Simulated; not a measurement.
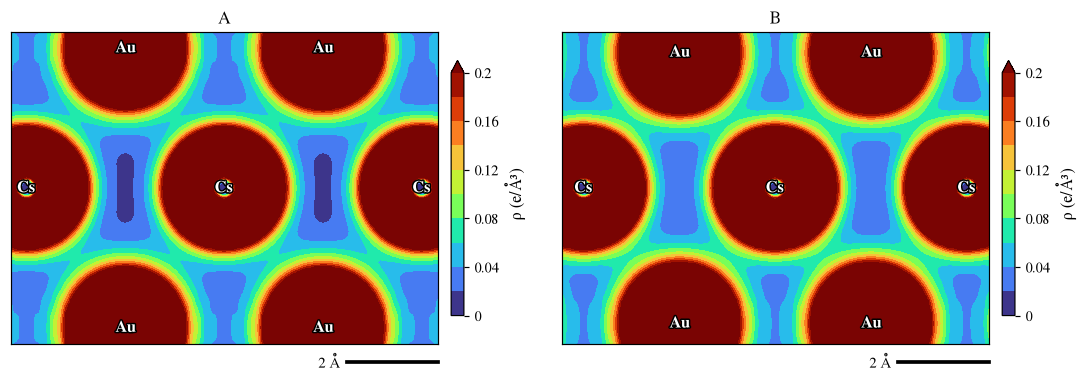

CsAu. The valence pseudo-density of two cells that differ in size, on the (110) plane of each (indices in the axes of the calculation cell), at one length scale and on one colour scale; one has 38.0 and the other 41.8 Å³ an atom.

All numbers below come from DFT PBE, scalar-relativistic, plane waves, PAW.

The density is the valence pseudo-density of a PAW calculation; it isn't the true density close to the nuclei.

Which panel shows the smaller cell, and what does the compression change?

Panel B is the smaller cell, by 9 % in volume. From the larger cell to the smaller, the shortest Cs–Au contact goes from 3.79 to 3.67 Å, and the density at its midpoint from 0.06 to 0.07 e/Å³; the pressure goes from 0.0 to 1.2 GPa; the Kohn–Sham gap goes from 1.1 eV to 0.95 eV.

Run times: of two timed runs behind this (PBE single point; inputs of 2 atoms), the shorter took 2.1 s of wall time and the longer 13 s, on one thread of Arm Neoverse V2. The hosts were shared, so the times are rough. The program was a development build.
